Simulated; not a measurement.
Given this structure:

```cif
data_structure
_symmetry_space_group_name_H-M 'P 1'
_symmetry_Int_Tables_number 1
_cell_length_a 6.5157
_cell_length_b 6.5157
_cell_length_c 6.5157
_cell_angle_alpha 90.000
_cell_angle_beta 90.000
_cell_angle_gamma 90.000
_cell_volume 276.62
loop_
_atom_site_label
_atom_site_type_symbol
_atom_site_fract_x
_atom_site_fract_y
_atom_site_fract_z
_atom_site_occupancy
Na1 Na 0.00000 0.00000 0.00000 1
I1 I 0.50000 0.00000 0.00000 1
Na2 Na 0.00000 0.50000 0.50000 1
I2 I 0.50000 0.50000 0.50000 1
Na3 Na 0.50000 0.00000 0.50000 1
I3 I 0.00000 0.00000 0.50000 1
Na4 Na 0.50000 0.50000 0.00000 1
I4 I 0.00000 0.50000 0.00000 1
```

> Summarise the structure in words.

The structure is one of NaI. Symmetry: Fm-3m (No. 225), face-centred cubic lattice. Type of structure: rock salt (NaCl type). Cell content 4 Na, 4 I; Z = 4. The polyhedra are NaI6 octahedra; they share corners and edges. Na is surrounded by six I in an octahedral arrangement at 3.26 Å. Each I atom has six Na in an octahedral arrangement at 3.26 Å around it. The bonds build a three-dimensional framework.

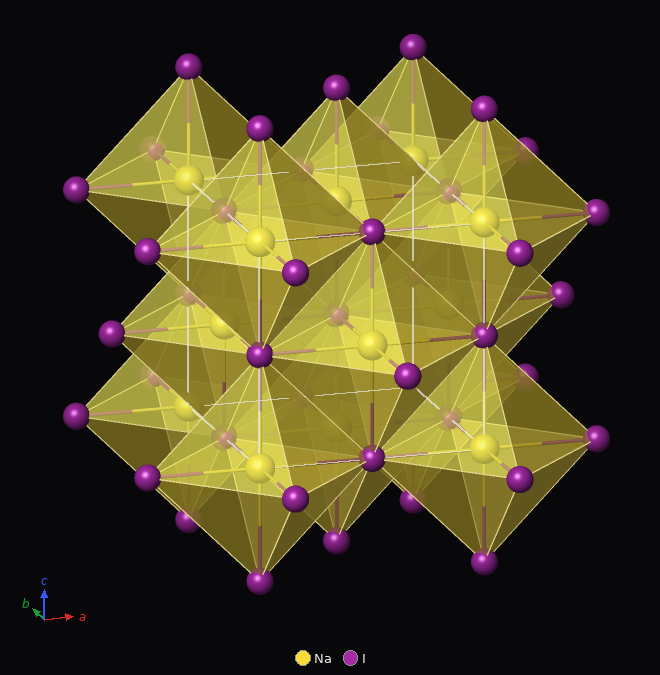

An orthographic polyhedral view of the structure, slightly off an axis. Lines trace the edges of the conventional unit cell. A few atoms beyond the faces are included. Colours: sodium yellow, iodine pink.

Starting structure: a structure as deposited in the Crystallography Open Database. The cell was then strained or its atoms displaced on purpose. An electronic-structure calculation with the program was run on it.

The run behind this (2 atoms in its input) needed 5.6 s (wall time) on one thread of Arm Neoverse V1, with a peak memory of 0.4 GiB. Command: `dft run input.yaml --threads 1 --pin off --max-ram 3072MiB --backend cpu --events-out ev --progress --plain --runs-dir out`. The host was shared, and the program was a development build.
